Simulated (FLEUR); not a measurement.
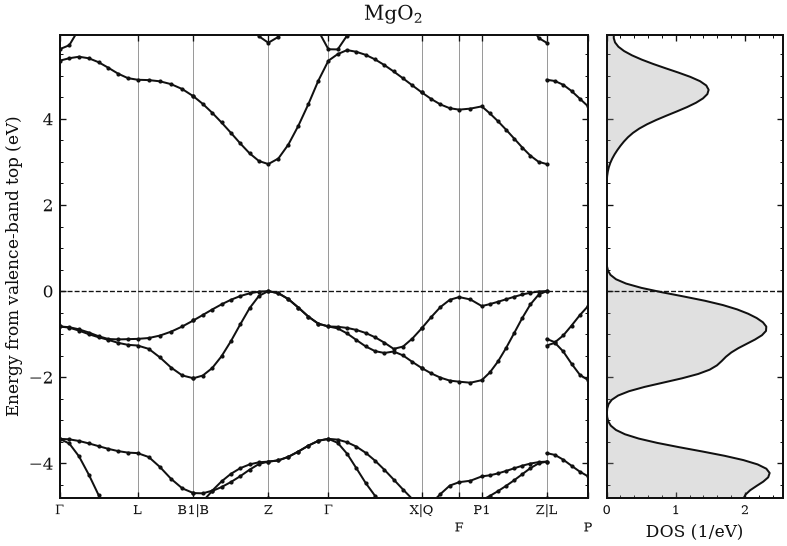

Band structure and density of states. Energies are counted from the top of the valence band. The DOS curve is built from the levels of the k mesh with Gaussians 0.55 eV wide, which also blur the band edges; ripples of that width can come from the mesh.

### Which Bravais lattice do the labels of the path belong to?

A rhombohedral lattice: the path Γ–L–B1|B–Z–Γ–X|Q–F–P1–Z|L–P runs through the special points of its Brillouin zone.

System: MgO₂, space group R-3m (No. 166), 3 atoms in the primitive cell.

Space group R-3m:H (No. 166). a = 3.210 Å, b = 3.210 Å, c = 10.482 Å, α = 90.00°, β = 90.00°, γ = 120.00°
```
atom  site  symmetry       x       y       z
  Mg    3a       -3m  0.0000  0.0000  0.0000
   O    6c        3m  0.6667  0.3333  0.9045
```

FLEUR; r2SCAN, all-electron, no spin polarisation, no spin-orbit coupling, 10×10×10 k mesh.

### Metal, semiconductor or insulator, and what is the gap?

A semiconductor. The gap along this path is 2.95 eV and direct: both edges lie at Z.

The meta-GGA is that of a development version, with a GGA for the radial functions and cores and without core tails. LDA, GGA and most meta-GGA functionals understate gaps. The cell comes from a database of computed structures, and whether it is the stable form of this composition wasn't checked. In reduced coordinates of the cell that was run, L is (0.5, 0, 0), B1 is (0.5, 0.214, −0.214), B is (0.786, 0.5, 0.214), Z is (0.5, 0.5, 0.5), X is (0.357, 0, −0.357), Q is (0.643, 0.357, 0), F is (0.5, 0.5, 0), P1 is (0.643, 0.643, 0.214) and P is (0.786, 0.357, 0.357).

The r2SCAN band structure behind this (3 atoms in its input) took 6.9 min of wall time on one thread of Arm Neoverse V1. Launch command: `inpgen -f crystal.txt -profile fastHighL; fleur_MPI; fleur_MPI (bands)`. The host was shared, so the time is rough.
